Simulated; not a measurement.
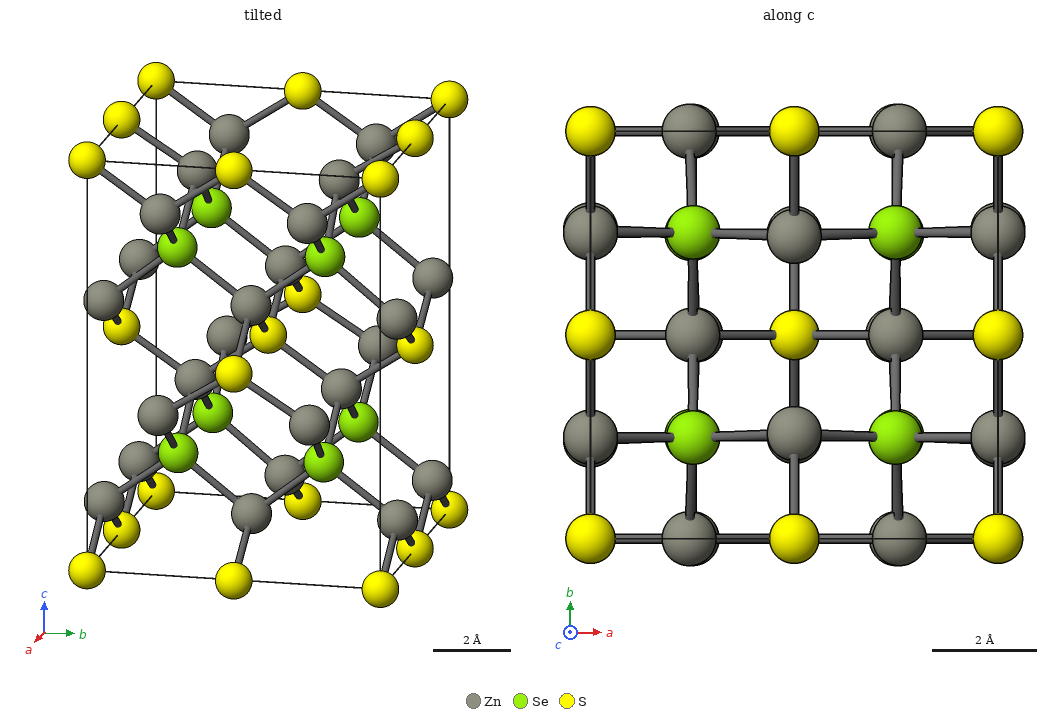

Shown here is a ball-and-stick view of the crystal, taken slightly off an axis and along the c axis. The frame is the conventional unit cell; atoms at its boundary are shown with their periodic copies.

Cell constants: a = 7.901 Å, b = 7.901 Å, c = 11.173 Å, α = 90.00°, β = 90.00°, γ = 90.00°.

The bonds drawn are S–Zn up to 2.95 Å, Se–Zn up to 3.13 Å (cut-off distances).

The composition is Zn8Se4S3.

Identify the Bravais lattice.

Answer. Body-centred tetragonal.

How is Se coordinated?

Answer. Each Se has four Zn in a tetrahedral arrangement at about 2.5 Å.

What surrounds each S atom?

Answer. Four Zn in a tetrahedral arrangement at about 2.4 Å.

How do the bonded atoms link up through the crystal?

Answer. The bonds build a three-dimensional framework.

The model was built from a structure listed in the Materials Project, repeated into a supercell with a point defect put in. The atoms were relaxed in a fixed cell with DFT PBE, scalar-relativistic, plane waves, PAW.

Run time: the PBE relaxation behind this (15 atoms in its input) took 31 s on 4 threads of Arm Neoverse V2, with a peak memory of 1.1 GiB. Launch command: `dft run input.yaml --threads 4 --pin off --max-ram 8192MiB --backend cpu --events-out ev --progress --plain --runs-dir out`. The host was shared, so the time is rough. The program was a development build.
